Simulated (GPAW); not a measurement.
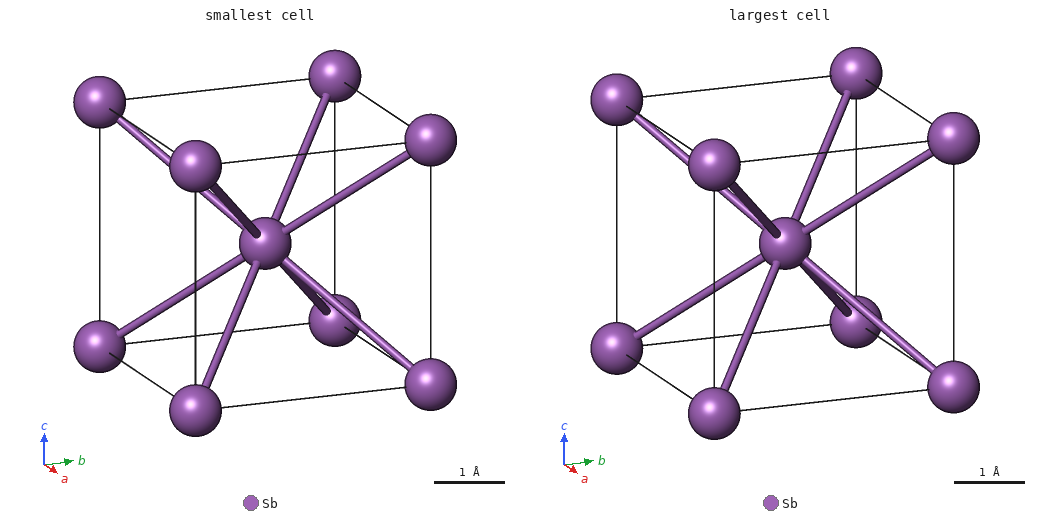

Sb, body-centred cubic (W type), space group Im-3m (No. 229), relaxed (cell and atoms, zero pressure) with five choices of dispersion term on top of PBEsol; the smallest and the largest of the relaxed conventional cells are drawn to one scale (sticks follow a distance rule). The start was a structure listed in the Materials Project. This isn't the form of Sb at room conditions, which is rhombohedral.

Alike in all runs: GPAW 26.7.0; functional PBEsol; potentials PAW data sets generated in the run's folder for this functional; cutoff 600 eV; k mesh 10 × 10 × 10 on the run's cell of 1 atom; occupations fermi-dirac, width 0.05 eV; no spin polarisation; no spin-orbit coupling. All runs are metallic.

```tsv
level	volume (Å³/atom)	a (Å)
D3(BJ)-ATM	24.90	3.679
D3	25.52	3.709
D4	25.28	3.698
none	?	?
D3(BJ)	24.75	3.672
```

What does none give?

Volume 26.07 Å³/atom; a 3.736 Å. That is the largest volume of all.

Order the levels by the relaxed volume, smallest first.

D3(BJ) (24.75 Å³/atom), D3(BJ)-ATM (24.90 Å³/atom), D4 (25.28 Å³/atom), D3 (25.52 Å³/atom), none (26.07 Å³/atom). Rows within a few tenths of a per cent can't be told apart.

Caveat: the grids may change between steps; pairwise dispersion terms can overbind metals strongly.

Cost: 5 timed runs behind this needed 27 to 36 s of wall time each (median 32 s), on one thread of Arm Neoverse V1. Of these: PBEsol cell relaxation, 27 s; PBEsol+D3 cell relaxation, 30 s; PBEsol+D4 cell relaxation, 32 s; PBEsol+D3(BJ) cell relaxation, 33 s. This isn't a like-for-like benchmark. The hosts were shared, so the times are rough.
